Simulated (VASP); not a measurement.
Run report: TiCo$_{3}$, geometry relaxation (part 2 of 2)

The same run, continued: TiCo$_{3}$ (Cmmm, 4 atoms in the cell); Kohn-Sham DFT of a periodic cell, PBE, VASP PAW PBE potentials, recommended, spin-polarised (VASP 6.6.1); cutoff 520 eV, 6×6×6 k-mesh, fermi-dirac of 0.05 eV, collinear spins. The structure derives from an entry of the Crystallography Open Database. Some settings of this run were made unusual or wrong on purpose.

Geometry of the input (Å; fractional positions):
```
3.5710  -0.0714  0.0000
-0.0714  3.5710  0.0000
0.0000  0.0000  3.5710
Co 0.5000  0.5000  0.0000
Co 0.5000  -0.0000  0.5000
Co 0.0000  0.5000  0.5000
Ti 0.0000  0.0000  0.0000
```

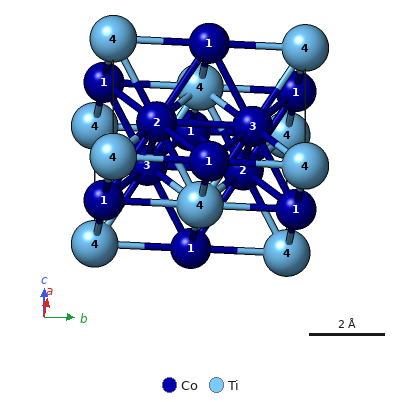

Figure 1. The starting structure (ball-and-stick view of the cell 2 times as large as that of the calculation, set on its symmetry axes, seen at an oblique angle; atoms are numbered from 1 in the order of the input).

**Parts of OUTCAR, continued**
```
 k-point     1 :       0.0000    0.0000    0.0000
  band No.  band energies     occupation
      1     -45.8785      1.00000
      2     -22.1360      1.00000
      3     -22.1306      1.00000
      4     -22.1267      1.00000
      5       2.3589      1.00000
      6       5.8190      1.00000
      7       5.8292      1.00000
      8       6.0552      1.00000
      9       6.6087      1.00000
     10       6.6126      1.00000
     11       6.6204      1.00000
     12       8.5984      1.00000
     13       8.7314      1.00000
     14       8.9016      1.00000
     15       9.6059      1.00000
     16       9.6172      1.00000
     17      10.1252      0.99936
     18      10.4707      0.60777
     19      10.4801      0.56223
     20      10.4847      0.53918
     21      12.7122      0.00000
     22      12.7291      0.00000
     23      13.6795      0.00000
     24      13.7168      0.00000
     25      13.7834      0.00000
     26      13.8634      0.00000
     27      13.8854      0.00000

 k-point     2 :       0.1667    0.0000    0.0000
  band No.  band energies     occupation
      1     -45.8774      1.00000
      2     -22.1493      1.00000
      3     -22.1313      1.00000
      4     -22.1307      1.00000
      5       2.7311      1.00000
      6       5.9527      1.00000
      7       6.0460      1.00000
      8       6.2073      1.00000
      9       6.7361      1.00000
     10       6.7622      1.00000
     11       6.7692      1.00000
     12       8.5489      1.00000
     13       8.8248      1.00000
     14       8.9010      1.00000
     15       9.4693      1.00000
     16       9.6292      1.00000
     17       9.9269      0.99999
     18       9.9846      0.99996
     19      10.0595      0.99983
     20      10.4758      0.58298
     21      11.6861      0.00000
     22      12.5574      0.00000
     23      12.7093      0.00000
     24      12.7377      0.00000
     25      13.4388      0.00000
     26      13.8552      0.00000
     27      15.4001      0.00000

 k-point     3 :       0.3333   -0.0000    0.0000
  band No.  band energies     occupation
      1     -45.8750      1.00000
      2     -22.1815      1.00000
      3     -22.1330      1.00000
      4     -22.1326      1.00000
      5       3.7690      1.00000
      6       5.9985      1.00000
      7       6.5983      1.00000
      8       6.6090      1.00000
      9       7.0565      1.00000
     10       7.2162      1.00000
     11       7.2186      1.00000
     12       8.2442      1.00000
     13       8.8125      1.00000
     14       8.8126      1.00000
     15       9.1071      1.00000
     16       9.2614      1.00000
     17       9.2696      1.00000
     18       9.5288      1.00000
     19       9.7559      1.00000
     20       9.7750      1.00000
     21      10.4764      0.58013
     22      11.9270      0.00000
     23      11.9303      0.00000
     24      12.2715      0.00000
     25      13.1314      0.00000
     26      13.8041      0.00000
     27      17.4156      0.00000

 k-point     4 :       0.5000    0.0000    0.0000
  band No.  band energies     occupation
      1     -45.8738      1.00000
      2     -22.1978      1.00000
      3     -22.1339      1.00000
      4     -22.1332      1.00000
      5       4.9744      1.00000
      6       5.3660      1.00000
      7       6.8541      1.00000
      8       6.9743      1.00000
      9       7.3323      1.00000
     10       7.8749      1.00000
     11       7.8752      1.00000
     12       7.9574      1.00000
     13       8.0192      1.00000
     14       8.0227      1.00000
     15       8.7963      1.00000
     16       9.0292      1.00000
     17       9.2451      1.00000
     18       9.3337      1.00000
     19       9.3347      1.00000
     20       9.7502      1.00000
     21      10.4767      0.57868
     22      11.5746      0.00000
     23      11.5782      0.00000
     24      12.1211      0.00000
     25      12.9759      0.00000
     26      13.7798      0.00000
     27      19.4576      0.00000

 k-point     5 :       0.1667    0.1667    0.0000
  band No.  band energies     occupation
      1     -45.8762      1.00000
      2     -22.1563      1.00000
      3     -22.1409      1.00000
      4     -22.1319      1.00000
      5       3.1200      1.00000
      6       6.1542      1.00000
      7       6.2021      1.00000
      8       6.3559      1.00000
      9       6.8854      1.00000
     10       6.8925      1.00000
     11       6.9463      1.00000
     12       8.6286      1.00000
     13       8.7744      1.00000
     14       8.9285      1.00000
     15       9.3837      1.00000
     16       9.4470      1.00000
     17       9.5698      1.00000
     18       9.6760      1.00000
     19       9.8891      0.99999
     20      10.3190      0.96988
     21      11.3110      0.00000
     22      11.9273      0.00000
     23      12.4170      0.00000
     24      12.6100      0.00000
     25      13.4617      0.00000
     26      14.0276      0.00000
     27      14.8067      0.00000

 [... the levels of 18 k-points are left out ...]

 k-point    24 :       0.5000    0.3333    0.1667
  band No.  band energies     occupation
      1     -45.8711      1.00000
      2     -22.1856      1.00000
      3     -22.1698      1.00000
      4     -22.1446      1.00000
      5       5.8752      1.00000
      6       6.2778      1.00000
      7       6.9202      1.00000
      8       7.1978      1.00000
      9       7.5781      1.00000
     10       7.7703      1.00000
     11       7.8185      1.00000
     12       8.2498      1.00000
     13       8.3285      1.00000
     14       8.4275      1.00000
     15       8.6677      1.00000
     16       8.7504      1.00000
     17       8.8705      1.00000
     18       9.0296      1.00000
     19       9.3077      1.00000
     20       9.7022      1.00000
     21       9.9655      0.99997
     22      11.7504      0.00000
     23      12.0760      0.00000
     24      12.0982      0.00000
     25      12.3664      0.00000
     26      13.3231      0.00000
     27      15.2029      0.00000

 [... further k-points ...]

 spin component 2

 k-point     1 :       0.0000    0.0000    0.0000
  band No.  band energies     occupation
      1     -46.2145      1.00000
      2     -22.4748      1.00000
      3     -22.4718      1.00000
      4     -22.4685      1.00000
      5       2.3257      1.00000
      6       6.2948      1.00000
      7       6.2968      1.00000
      8       6.8861      1.00000
      9       7.2111      1.00000
     10       7.2139      1.00000
     11       7.2304      1.00000
     12       9.3432      1.00000
     13       9.4936      1.00000
     14       9.7006      1.00000
     15      10.9076      0.00025
     16      10.9079      0.00025
     17      11.4862      0.00000
     18      11.6395      0.00000
     19      11.6539      0.00000
     20      11.6702      0.00000
     21      13.1380      0.00000
     22      13.1525      0.00000
     23      13.6480      0.00000
     24      13.6843      0.00000
     25      13.7510      0.00000
     26      13.8391      0.00000
     27      13.8596      0.00000

 k-point     2 :       0.1667    0.0000    0.0000
  band No.  band energies     occupation
      1     -46.2133      1.00000
      2     -22.4888      1.00000
      3     -22.4725      1.00000
      4     -22.4717      1.00000
      5       2.6997      1.00000
      6       6.4199      1.00000
      7       6.5270      1.00000
      8       7.0287      1.00000
      9       7.3569      1.00000
     10       7.3744      1.00000
     11       7.3830      1.00000
     12       9.2794      1.00000
     13       9.6030      1.00000
     14       9.7020      1.00000
     15      10.7482      0.00598
     16      10.9239      0.00018
     17      10.9541      0.00010
     18      10.9612      0.00008
     19      11.3580      0.00000
     20      11.6472      0.00000
     21      12.1084      0.00000
     22      12.7686      0.00000
     23      12.7756      0.00000
     24      12.9932      0.00000
     25      13.4451      0.00000
     26      13.8289      0.00000
     27      15.4486      0.00000

 k-point     3 :       0.3333   -0.0000    0.0000
  band No.  band energies     occupation
      1     -46.2110      1.00000
      2     -22.5211      1.00000
      3     -22.4738      1.00000
      4     -22.4736      1.00000
      5       3.7508      1.00000
      6       6.3085      1.00000
      7       7.0920      1.00000
      8       7.4466      1.00000
      9       7.7493      1.00000
     10       7.8531      1.00000
     11       7.8544      1.00000
     12       8.8930      1.00000
     13       9.6056      1.00000
     14       9.6089      1.00000
     15      10.0554      0.99984
     16      10.0886      0.99969
     17      10.2967      0.98050
     18      10.5492      0.24363
     19      10.8082      0.00181
     20      11.0724      0.00001
     21      11.6479      0.00000
     22      12.0284      0.00000
     23      12.0329      0.00000
     24      12.6824      0.00000
     25      12.9919      0.00000
     26      13.7844      0.00000
     27      17.5300      0.00000

 k-point     4 :       0.5000    0.0000    0.0000
  band No.  band energies     occupation
      1     -46.2098      1.00000
      2     -22.5374      1.00000
      3     -22.4744      1.00000
      4     -22.4743      1.00000
      5       5.1060      1.00000
      6       5.3122      1.00000
      7       7.4652      1.00000
      8       7.7385      1.00000
      9       8.2425      1.00000
     10       8.3801      1.00000
     11       8.6016      1.00000
     12       8.6058      1.00000
     13       8.6593      1.00000
     14       8.6623      1.00000
     15       9.8523      1.00000
     16      10.1573      0.99878
     17      10.2398      0.99367
     18      10.2440      0.99312
     19      10.4771      0.57666
     20      11.0869      0.00001
     21      11.6252      0.00000
     22      11.6310      0.00000
     23      11.6484      0.00000
     24      12.5462      0.00000
     25      12.7172      0.00000
     26      13.7637      0.00000
     27      19.6211      0.00000

 k-point     5 :       0.1667    0.1667    0.0000
  band No.  band energies     occupation
      1     -46.2122      1.00000
      2     -22.4949      1.00000
      3     -22.4826      1.00000
      4     -22.4731      1.00000
      5       3.0915      1.00000
      6       6.6235      1.00000
      7       6.6912      1.00000
      8       7.1634      1.00000
      9       7.5173      1.00000
     10       7.5205      1.00000
     11       7.5607      1.00000
     12       9.3904      1.00000
     13       9.5293      1.00000
     14       9.7307      1.00000
     15      10.3328      0.96066
     16      10.5190      0.37084
     17      10.6646      0.03109
     18      10.8302      0.00117
     19      11.2037      0.00000
     20      11.4287      0.00000
     21      11.4789      0.00000
     22      12.5429      0.00000
     23      12.7216      0.00000
     24      12.7445      0.00000
     25      13.4432      0.00000
     26      14.0546      0.00000
     27      14.8387      0.00000

 [... the levels of 18 k-points are left out ...]

 k-point    24 :       0.5000    0.3333    0.1667
  band No.  band energies     occupation
      1     -46.2071      1.00000
      2     -22.5251      1.00000
      3     -22.5103      1.00000
      4     -22.4857      1.00000
      5       6.0470      1.00000
      6       6.4576      1.00000
      7       7.3404      1.00000
      8       7.7070      1.00000
      9       8.4364      1.00000
     10       8.5516      1.00000
     11       8.6213      1.00000
     12       8.8660      1.00000
     13       9.0874      1.00000
     14       9.1759      1.00000
     15       9.3860      1.00000
     16       9.5059      1.00000
     17       9.9586      0.99998
     18      10.0612      0.99982
     19      10.1685      0.99847
     20      10.5027      0.44966
     21      11.1302      0.00000
     22      12.2106      0.00000
     23      12.3476      0.00000
     24      12.5236      0.00000
     25      12.7510      0.00000
     26      13.1866      0.00000
     27      15.3649      0.00000

 [... further k-points ...]

------------------------ aborting loop because EDIFF is reached ----------------------------------------

  FORCE on cell =-STRESS in cart. coord.  units (eV):
  Direction    XX          YY          ZZ          XY          YZ          ZX
  --------------------------------------------------------------------------------------
  -------------------------------------------------------------------------------------
  Total        1.6049391      1.6049391      1.5575831      1.5619005      0.0000000      0.0000000
  in kB       56.4902311     56.4902311     54.8234042     54.9753673      0.0000000      0.0000000
  external PRESSURE =      55.9346221 kB  Pullay stress =       0.0000000 kB

 VOLUME and BASIS-vectors are now :
 -----------------------------------------------------------------------------
  energy-cutoff  :      520.00
  volume of cell :       45.52
      direct lattice vectors                 reciprocal lattice vectors
     3.571000000 -0.071420000  0.000000000     0.280145662  0.005602913  0.000000000
    -0.071420000  3.571000000  0.000000000     0.005602913  0.280145662  0.000000000
     0.000000000  0.000000000  3.571000000     0.000000000  0.000000000  0.280033604

 POSITION                                       TOTAL-FORCE (eV/Angst)
 -----------------------------------------------------------------------------------
      1.74979      1.74979      0.00000         0.000000      0.000000      0.000000
      1.78550     -0.03571      1.78550        -0.000000      0.000000      0.000000
     -0.03571      1.78550      1.78550        -0.000000      0.000000      0.000000
      0.00000      0.00000      0.00000        -0.000000      0.000000      0.000000
 -----------------------------------------------------------------------------------
    total drift:                                0.000000      0.000000      0.000000

  FREE ENERGIE OF THE ION-ELECTRON SYSTEM (eV)
  ---------------------------------------------------
  free  energy   TOTEN  =       -29.9766127172 eV

  energy  without entropy=      -29.9400181494  energy(sigma->0) =      -29.95831543

 reached required accuracy - stopping structural energy minimisation

 total charge

# of ion       s       p       d       tot
------------------------------------------
    1        0.515   0.523   7.325   8.363
    2        0.515   0.524   7.322   8.362
    3        0.515   0.524   7.322   8.362
    4        2.272   6.202   1.959  10.432
--------------------------------------------------
tot          3.818   7.773  23.927  35.518

 magnetization (x)

# of ion       s       p       d       tot
------------------------------------------
    1       -0.005  -0.022   1.061   1.035
    2       -0.005  -0.022   1.080   1.054
    3       -0.005  -0.022   1.080   1.054
    4       -0.008  -0.028  -0.350  -0.386
--------------------------------------------------
tot         -0.022  -0.093   2.871   2.756
```

**CONTCAR**
```
TiCo3
   1.00000000000000
     3.5710000000000002   -0.0714200000000000    0.0000000000000000
    -0.0714200000000000    3.5710000000000002    0.0000000000000000
     0.0000000000000000    0.0000000000000000    3.5710000000000002
  Co              Ti
     3     1
Direct
     0.5000000000000000    0.5000000000000000    0.0000000000000000
     0.5000000000000000    0.0000000000000000    0.5000000000000000
     0.0000000000000000    0.5000000000000000    0.5000000000000000
     0.0000000000000000    0.0000000000000000    0.0000000000000000

  0.00000000E+00  0.00000000E+00  0.00000000E+00
  0.00000000E+00  0.00000000E+00  0.00000000E+00
  0.00000000E+00  0.00000000E+00  0.00000000E+00
  0.00000000E+00  0.00000000E+00  0.00000000E+00
```

Launch command: `mpirun -np 1 vasp_std > vasp.out`.
